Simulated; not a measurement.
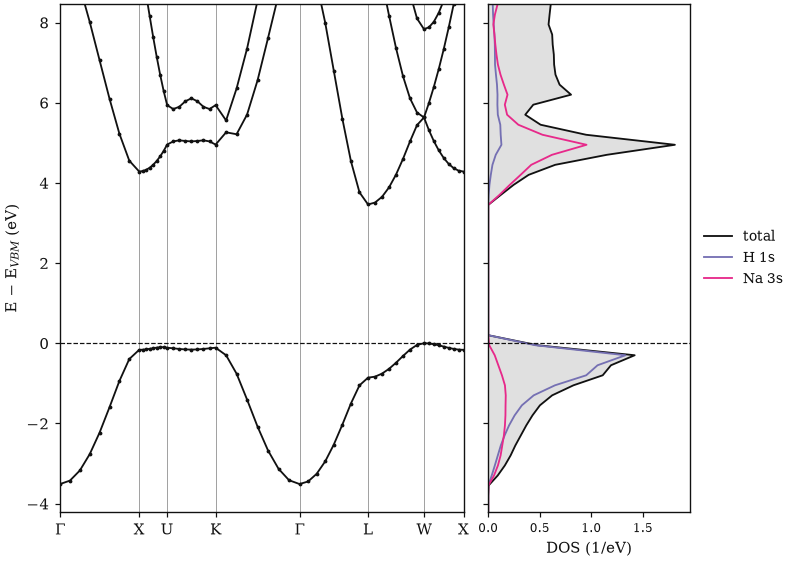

What does this figure show?

Band structure and density of states of NaH, space group Fm-3m (No. 225), 2 atoms in the cell, a database entry, rescaled. Method: DFT with PBEsol, PAW plane waves, no spin polarisation, 9×9×9 k mesh. Energies are counted from the top of the valence band. The path runs straight from each named point to the next. The partial curves are projected on Löwdin-orthogonalised atomic shells; they sum to less than the total at higher energies, where shells without a projector contribute.

The material is gapped. The gap along this path is 3.46 eV and indirect, from the valence-band top at W to the conduction-band bottom at L; the smallest direct gap is 4.32 eV, at L. The top valence level at W is a single band, not degenerate (spin aside). The direct gaps are 5.07 eV at U, 4.45 eV at X and 5.63 eV at W. By projected weight, the top eV of the valence band is H 1s almost alone; the bottom eV of the conduction band is Na 3s almost alone.

The run behind this (2 atoms in its input, 3 SCF iterations) took 7.6 s (wall time) on one thread (processor not recorded). The program was a development build.
